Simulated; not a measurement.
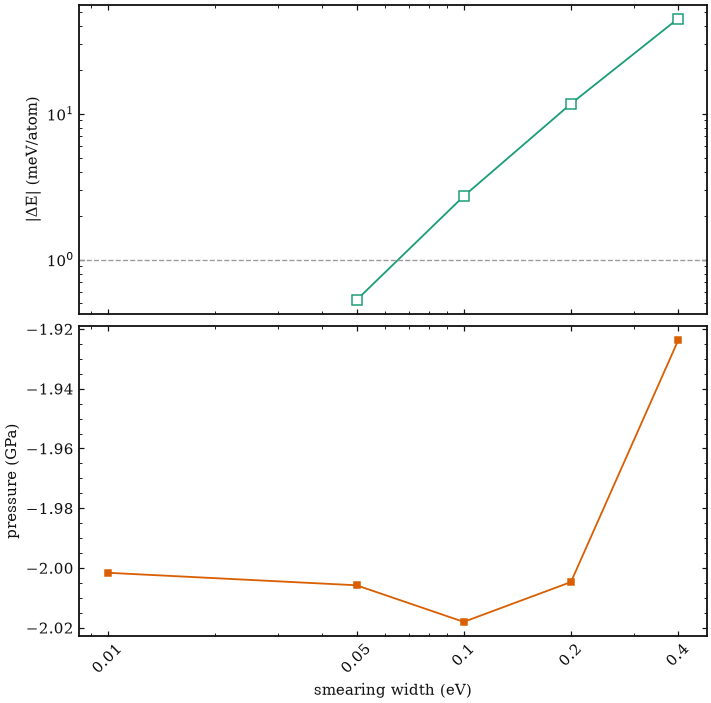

One cell, run at 5 values of the smearing width.
System: Sc2Al (P6_3/mmc, 6 atoms in the cell).
Method: DFT PBEsol, scalar-relativistic, plane waves, PAW; cutoff 420 eV, 6×6×3 k-mesh, Gaussian smearing.
ΔE is the free energy less its value at the smallest setting, 0.01 eV.
Dashed lines or grey bands mark the tolerance: 1 meV/atom.
On logarithmic panels, open markers lie below the reference value and filled ones above.

**From which setting is the free energy converged to 1 meV/atom?**

The free energy is within 1 meV/atom of the smallest setting's value from 0.05 eV down. It is off by 45 meV/atom at 0.4 eV, 12 meV/atom at 0.2 eV and 2.7 meV/atom at 0.1 eV (always below it). The free energy falls with the width because it holds the −TS term of the fractional occupations.

**And the pressure, to 0.1 GPa?**

The pressure is within 0.1 GPa of the smallest setting's value at every setting shown, 0.4 eV included. The largest deviation is 0.08 GPa.

Cost: 5 timed runs behind this (PBEsol single point; inputs of 6 atoms) took 4 to 4.1 s of wall time each (median 4.1 s), on one thread of Arm Neoverse V2. The hosts were shared, so the times are rough. The program was a development build.
